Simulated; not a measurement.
# HfSi2: a relaxation

Aim: relax the cell and atoms of HfSi2.

Computed with an electronic-structure code (DFT r2SCAN, scalar-relativistic, plane waves, PAW, unless a step's input says otherwise).

## (1) The starting structure

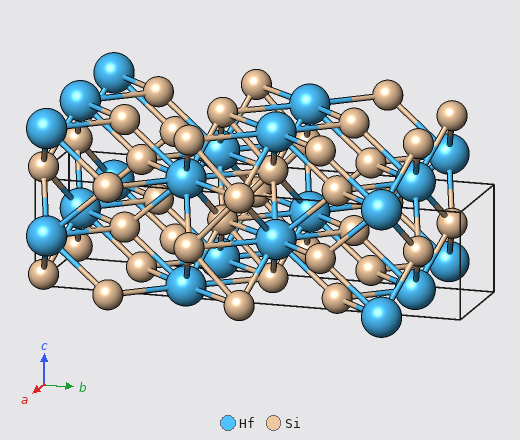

The starting structure, seen slightly off an axis (hafnium blue, silicon light orange). 2×1×2 cells are drawn. The cell drawn here is the conventional one.

As a file:

```cif
data_structure
_symmetry_space_group_name_H-M 'Cmcm'
_symmetry_Int_Tables_number 63
_cell_length_a 3.6720
_cell_length_b 14.5700
_cell_length_c 3.6410
_cell_angle_alpha 90.000
_cell_angle_beta 90.000
_cell_angle_gamma 90.000
_cell_volume 194.80
loop_
_atom_site_label
_atom_site_type_symbol
_atom_site_symmetry_multiplicity
_atom_site_Wyckoff_symbol
_atom_site_fract_x
_atom_site_fract_y
_atom_site_fract_z
_atom_site_occupancy
Hf1 Hf 4 c 0.00000 0.10600 0.25000 1
Si1 Si 4 c 0.00000 0.44100 0.25000 1
Si2 Si 4 c 0.50000 0.25000 0.25000 1
```

The structure comes from the Crystallography Open Database.

## (2) Quick check of gap, pressure and forces

Input file input.yaml:

```yaml
crystal:
  lattice:
    - [1.836, -7.285, 0.0]
    - [1.836, 7.285, 0.0]
    - [0.0, 0.0, 3.641]
  atoms:
    - { symbol: Hf, position: [0.894, 0.106, 0.75] }
    - { symbol: Hf, position: [0.106, 0.894, 0.25] }
    - { symbol: Si, position: [0.559, 0.441, 0.75] }
    - { symbol: Si, position: [0.441, 0.559, 0.25] }
    - { symbol: Si, position: [0.25, 0.75, 0.75] }
    - { symbol: Si, position: [0.75, 0.25, 0.25] }
basis:
  ecutwfc: 500
kpoints:
  mp_grid: { grid: [6, 6, 6] }
hamiltonian:
  xc: r2scan
scf:
  occupations: { method: gaussian, width: 0.1 }
output:
  forces: true
  stress: true
  eigenvalues: true
```

Run with:

```console
dft run input.yaml --threads 1 --pin off --max-ram 2560MiB --backend cpu --events-out ev --progress --plain --runs-dir out
```

Standard output, shortened:

```text
[...]
SCF converged after 8 iterations
Free energy (F): -34025.683480 eV
[...]
E sigma→0 (E₀):  -34025.679858 eV
Entropy (-TS):   -0.007243 eV (-1.207 meV/atom)
Fermi energy:    15.753640 eV
[...]
--- Forces (eV/Å), atoms counted from 1 ---
  atom   1  Hf     0.00000000    -0.10628624     0.00000000
  atom   2  Hf     0.00000000     0.10628624     0.00000000
  atom   3  Si     0.00000000     0.83896729     0.00000000
  atom   4  Si     0.00000000    -0.83896729     0.00000000
  atom   5  Si     0.00000000    -0.01319295     0.00000000
  atom   6  Si     0.00000000     0.01319295     0.00000000
[...]
--- Stress (GPa, compression-positive) ---
        1.058881       0.000000       0.000000
        0.000000      -1.942432       0.000000
        0.000000       0.000000      -1.077659
  P = ⅓ Tr σ = -0.6537 GPa (-6.537 kbar)
--- Band table (eV; the first three rows and the last of 52) ---
[...]
```

It took 32 s on 1 thread of Arm Neoverse V2, shared host; peak memory 0.65 GiB.

Read-out: pressure -0.7 GPa, largest force 0.84 eV/Å, gap on this mesh none (metal). With stress or forces this large, a rough relaxation on a coarse mesh goes ahead of the careful one.

(Continued in part 2 of 3.)
